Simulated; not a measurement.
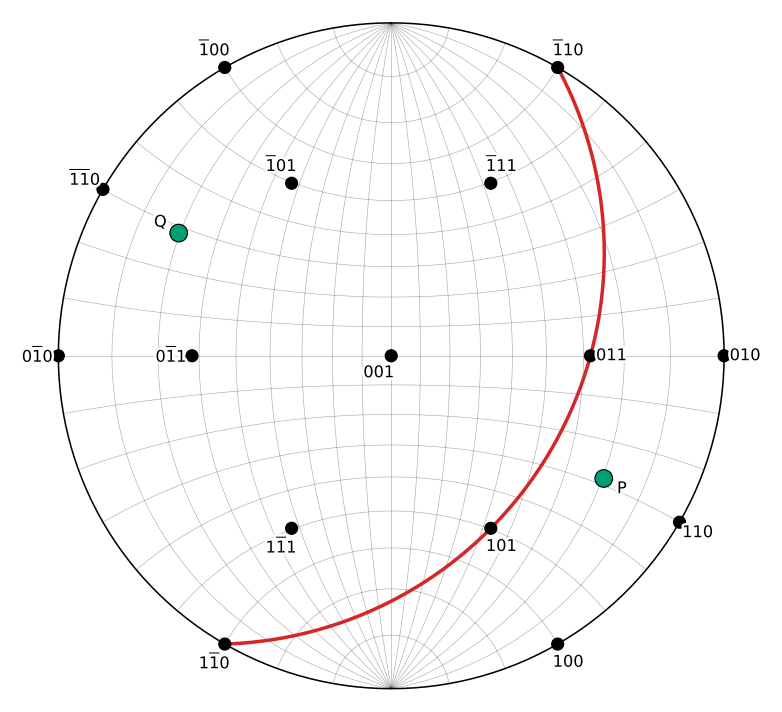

For ZrSe₂, coordinates from a relaxation with the program, DFT, PBE-D3(BJ), plane waves, PAW: stereographic projection of plane normals (upper hemisphere) centred on (0 0 1). Symmetry computed with spglib at a tolerance of 0.002 Å; standard conventional cell.

a = 3.736 Å, b = 3.736 Å, c = 6.034 Å, α = 90.00°, β = 90.00°, γ = 120.00°.

Index the poles marked P, Q.

Answer. P is (1 1 1), in four indices (1 1 −2 1), 72.8° from the centre; Q is (−1 −1 1), in four indices (−1 −1 2 1), 72.8° from the centre.

Which zone does the coloured great circle trace?

Answer. The zone [1 1 −1]: its poles satisfy h + k − l = 0.

What is the angle between the normals of (1 1 1) and (1 1 0), and what are their d_hkl = 1/|g|?

Answer. 17.2°; d = 1.784 Å and 1.868 Å.

Time and hardware: the PBE-D3(BJ) relaxation behind this (3 atoms in its input) took 12 s on 2 threads (processor not recorded). The program was a development build.
